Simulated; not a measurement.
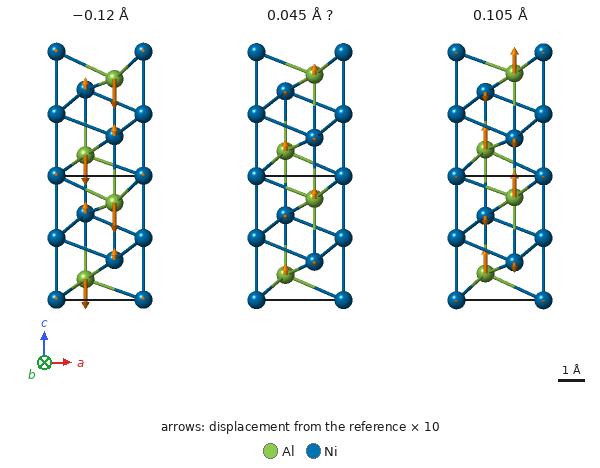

A scan of crystalline AlNi2 (P-3m1): a normal mode at the zone centre is frozen in with the cell fixed, the amplitude being the largest displacement of an atom. A ball-and-stick model of the cell of the calculation, repeated 1 × 2 × 2 with one cell outlined, seen along the b axis. Orange arrows: displacements from the reference.

Theory: DFT PBEsol, scalar-relativistic, plane waves, PAW. Settings: plane-wave cutoff 420 eV; k-point mesh 12 × 12 × 10; occupations gaussian; smearing width 0.15 eV; no spin polarisation. Energies (free energies at the smearing named) are counted from the relaxed crystal.

```json
{"largest displacement (Å)": "−0.120", "energy change (meV/cell)": "194.7"}
{"largest displacement (Å)": "−0.060", "energy change (meV/cell)": "47.4"}
{"largest displacement (Å)": "0.000", "energy change (meV/cell)": "0.0"}
{"largest displacement (Å)": "0.015", "energy change (meV/cell)": "2.9"}
{"largest displacement (Å)": "0.030", "energy change (meV/cell)": "11.8"}
{"largest displacement (Å)": "0.045", "energy change (meV/cell)": "?"}
{"largest displacement (Å)": "0.075", "energy change (meV/cell)": "74.4"}
{"largest displacement (Å)": "0.090", "energy change (meV/cell)": "107.9"}
{"largest displacement (Å)": "0.105", "energy change (meV/cell)": "147.9"}
```

Q: Estimate the missing energy from the other rows, and compare with the calculation.

A: A straight line between the two neighbours gives 32.7 meV/cell. A cubic through the four nearest rows (0.015, 0.030, 0.075, 0.090) gives, with Lagrange weights, (−0.3000)(2.9) + (1.0000)(11.8) + (0.5000)(74.4) + (−0.2000)(107.9) = 26.6 meV/cell. The calculation gives 26.6 meV/cell, so the cubic is right to the digits shown and the straight line 6.1 meV/cell too high, as the curve bends upwards here.

The whole profile:

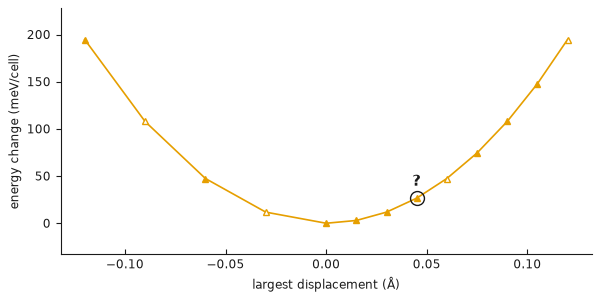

Limits of the set-up: an element that often carries a moment was run without spin polarisation.

Wall-clock times, where recorded: PBEsol single point (9 runs, 6 atoms), 23 to 45 s each on 1 to 2 threads; PBEsol phonon run, 10 min on 2 threads. They ran on Arm Neoverse V2 or Intel Xeon at 2.5 GHz (Skylake/Cascade Lake). Launch command of the longest: `dft run input.yaml --threads 2 --pin off --max-ram 5120MiB --backend cpu --events-out ev --progress --plain --runs-dir out`. Each time covers all that its run computed. The hosts were shared, and the program was a development build.
